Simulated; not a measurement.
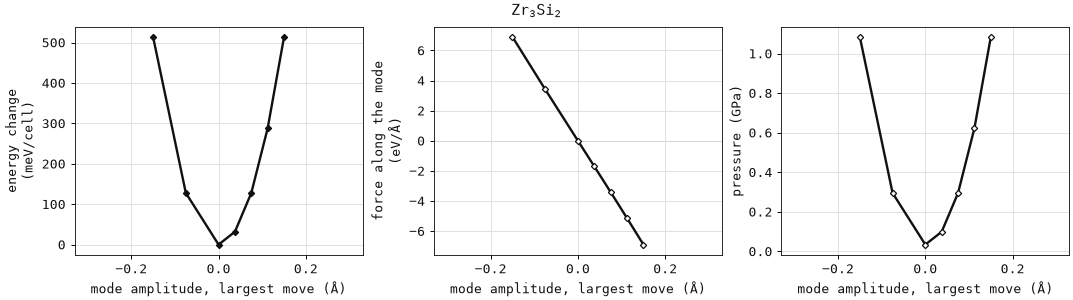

The plot gives the computed energy change, force along the mode and pressure against mode amplitude for Zr₃Si₂, space group P4/mbm (No. 127).

Structure:
```
CELL_PARAMETERS angstrom
7.06558 0.00000 0.00000
0.00000 7.06558 0.00000
0.00000 0.00000 3.64449
ATOMIC_POSITIONS crystal
Zr 0.17448 0.67448 0.50000
Zr 0.82552 0.32552 0.50000
Zr 0.32552 0.17448 0.50000
Zr 0.67448 0.82552 0.50000
Zr 0.00000 0.00000 0.00000
Zr 0.50000 0.50000 0.00000
Si 0.62239 0.12239 0.00000
Si 0.37761 0.87761 0.00000
Si 0.87761 0.62239 0.00000
Si 0.12239 0.37761 0.00000
```

Displacement pattern for amplitude 1 (x, y, z for each atom, in the order of the cell):
| atom | x | y | z |
| --- | --- | --- | --- |
| Zr1 | 0.09 | −0.09 | 0.00 |
| Zr2 | −0.09 | 0.09 | 0.00 |
| Zr3 | 0.09 | 0.09 | 0.00 |
| Zr4 | −0.09 | −0.09 | 0.00 |
| Zr5 | 0.00 | 0.00 | 0.00 |
| Zr6 | 0.00 | 0.00 | 0.00 |
| Si7 | −0.71 | 0.71 | 0.00 |
| Si8 | 0.71 | −0.71 | 0.00 |
| Si9 | −0.71 | −0.71 | 0.00 |
| Si10 | 0.71 | 0.71 | 0.00 |

Method: a normal mode of the cell frozen into a crystal at growing amplitude, by plane-wave density functional theory with PAW datasets, free energies less that of the undisturbed cell, pressure positive in compression; scalar-relativistic. Level: PBEsol, no spin polarisation.

- wave cutoff: 420 eV
- k mesh: 6×6×12
- occupations: Gaussian
- smearing width: 0.15 eV
- k shift: (0, 0, 0) (mesh steps)
- start: relaxed

The points at mode amplitude −0.225, −0.075, 0.15 and 0.3 follow from computed ones by symmetry.

The points at mode amplitude −0.3000 Å, −0.2250 Å, 0.1875 Å, 0.2250 Å, 0.2625 Å and 0.3000 Å are left out of the plot. What values does the calculation give there?

| mode amplitude, largest move (Å) | energy change (meV/cell) | force along the mode (eV/Å) | pressure (GPa) |
| --- | --- | --- | --- |
| −0.3000 | 2093.4 | 14.3 | 4.260 |
| −0.2250 | 1165.4 | 10.5 | 2.408 |
| 0.1875 | 805.8 | −8.7 | 1.679 |
| 0.2250 | 1165.4 | −10.5 | 2.408 |
| 0.2625 | 1594.0 | −12.4 | 3.269 |
| 0.3000 | 2093.4 | −14.3 | 4.260 |

Time and hardware: 9 of the runs behind this (PBEsol single point; inputs of 10 atoms) needed 19 to 29 s of wall time each (median 28 s), on 2 threads of Arm Neoverse V1 or Arm Neoverse V2. Launch command: `dft run input.yaml --threads 2 --pin off --max-ram 5120MiB --backend cpu --events-out ev --progress --plain --runs-dir out`. The hosts were shared with other jobs. The program was a development build.
